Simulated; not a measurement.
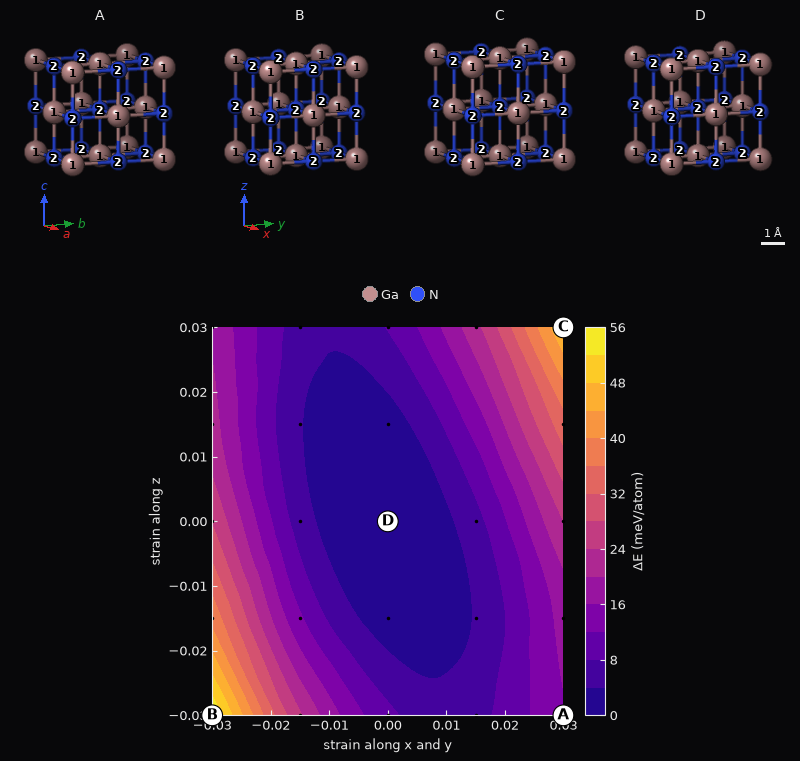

A scan of a crystal of GaN (Fm-3m): the cell is strained equally along x and y and separately along z, with the atoms kept at their fractional coordinates. x, y and z are the Cartesian axes of the input. The map is interpolated between the computed points (dots). The lettered frames are marked on it. A ball-and-stick model of the conventional cell (4 times the calculation's cell), seen slightly off an axis. Lengths and directions refer to the drawn axes.

These are results of DFT PBE, scalar-relativistic, plane waves, PAW, not measurements. Settings: plane-wave cutoff 420 eV; k-point mesh 14 × 14 × 14; occupations gaussian; smearing width 0.05 eV; no spin polarisation. Energies (free energies at the smearing named) are counted from the cell as listed in its source, which wasn't relaxed.

> Describe the energy landscape.

In pairs of (strain along x and y; strain along z): the lowest computed point lies at (0.000, 0.000) (0.0 meV/atom), the highest at (−0.030, −0.030) (55.4 meV/atom). The valley is tilted: raising the in-plane strain is made harder by raising the strain along z. Over the ranges scanned the energy rises more along the first axis, the in-plane strain. The pressure runs from −15.2 GPa at (0.030, 0.030) to 23.2 GPa at (−0.030, −0.030). The band gap on the mesh, 0.41 eV in the reference, closes at 6 of the 24 computed points. The frames lie at A (0.030, −0.030): 15.5 meV/atom, B (−0.030, −0.030): 55.4 meV/atom, C (0.030, 0.030): 47.6 meV/atom, D (0.000, 0.000): 0.0 meV/atom.

The computed points:

Rows: strain along x and y; columns: strain along z; values in meV/atom; a dash marks a point that wasn't computed.

```
        −0.030  −0.015  0.000  0.015  0.030
−0.030    55.4    38.7   27.7   21.5   19.3
−0.015    24.5    12.6    6.2    4.3    6.2
 0.000     9.0     2.0    0.0    2.3    8.2
 0.015     6.8     4.3    6.7      –   22.7
 0.030    15.5    17.5   24.0   34.2   47.6
```

Timing: 24 of the runs behind this (PBE single point; inputs of 2 atoms) needed 1.6 to 4.7 s of wall time each (median 3.6 s), on one thread (processor not recorded). The program was a development build.
